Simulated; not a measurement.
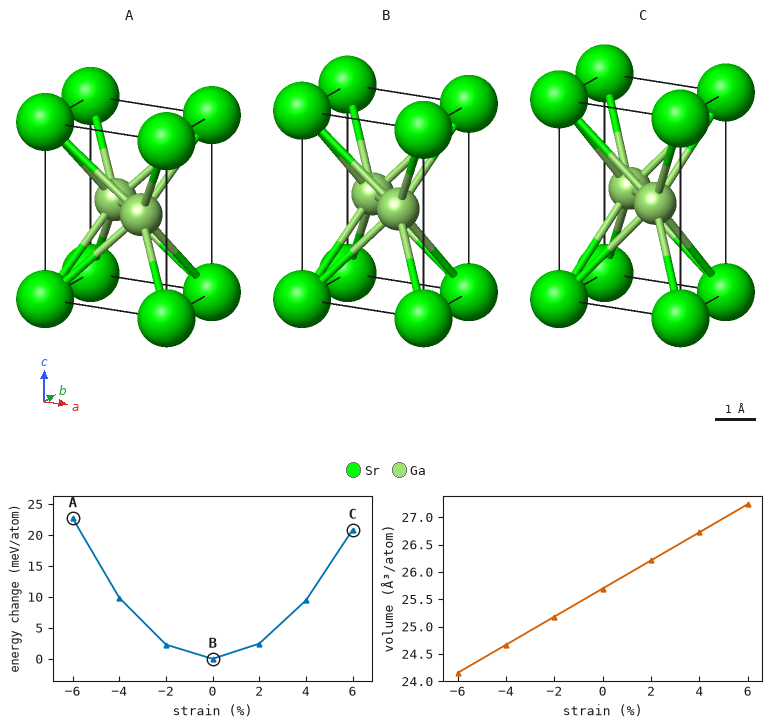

Members of a series of calculations on a crystal of SrGa$_{2}$ (set up in P6/mmm), marked on the first curve. A ball-and-stick model of the cell of the calculation, seen slightly off an axis.

Computed with DFT r2SCAN, scalar-relativistic, plane waves, PAW. (plane-wave cutoff 500 eV; k-point mesh 12 × 12 × 10; occupations gaussian; smearing width 0.1 eV; no spin polarisation)

> Which kind of strain is it, and how does the structure respond?

Strain along c alone, the other axes held, atoms relaxed. A (strain −6.0 %): energy change 22.7 meV/atom, volume 24.15 Å³ per atom. B (strain 0.0 %): energy change 0.0 meV/atom, volume 25.70 Å³ per atom. C (strain 6.0 %): energy change 20.8 meV/atom, volume 27.24 Å³ per atom. The rest compares A with C. The drawn cell changes as follows: a = b unchanged at 4.316 Å, c 4.491 → 5.064 Å (+12.8 %); the volume changes by +12.8 %. Near-neighbour distances before and after: Ga–Sr 3.354 → 3.553 Å.

Timing: 7 of the runs behind this (r2SCAN single point; inputs of 3 atoms) needed 20 to 23 s of wall time each (median 20 s), on one thread (processor not recorded). The program was a development build.
